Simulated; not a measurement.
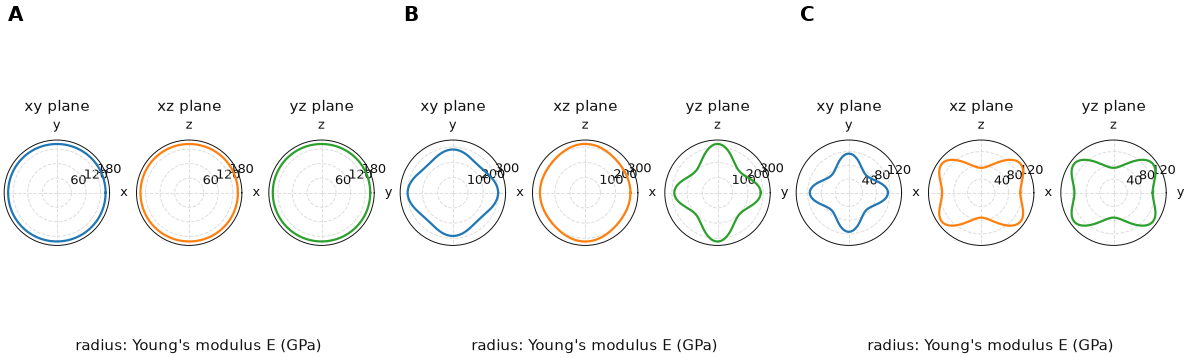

Each panel shows the Young's modulus as a function of direction in the xy, xz and yz planes for one of these solids: Al₂Ru, Fddd (No. 70), 14.0 Å³/atom, ions relaxed; Sc₃AlN, Pm-3m (No. 221), 17.2 Å³/atom, ions relaxed; SiSnGe₂, P-4m2 (No. 115), 25.7 Å³/atom, ions clamped.

Calculation: elastic stress-strain coefficients at zero temperature from small strains of the given cell, Voigt order xx yy zz yz xz xy, Cartesian axes of the cell vectors; plane waves with PAW datasets, Γ-centred k mesh. Level: PBE, no spin polarisation.

**Which panel belongs to which solid?**

A is Sc₃AlN (E along x, y, z: 201, 201, 201 GPa); B is Al₂Ru (E along x, y, z: 298, 285, 321 GPa); C is SiSnGe₂ (E along x, y, z: 114, 114, 72.5 GPa).

For Al₂Ru, limits of the calculation: a crossing between the sampled k points may be missed.

For Sc₃AlN, limits of the calculation: metal sensitive to the k mesh; no spin polarisation, a magnetic state may lie lower.

For SiSnGe₂, limits of the calculation: metal sensitive to the k mesh.

Timing: 3 timed runs behind this (PBE elastic-constant; inputs of 4 to 6 atoms) needed 35 s to 7.7 min of wall time each, on 2 threads of Arm Neoverse V2 or Intel Xeon 6975P-C (Granite Rapids). The hosts were shared with other jobs. The program was a development build.
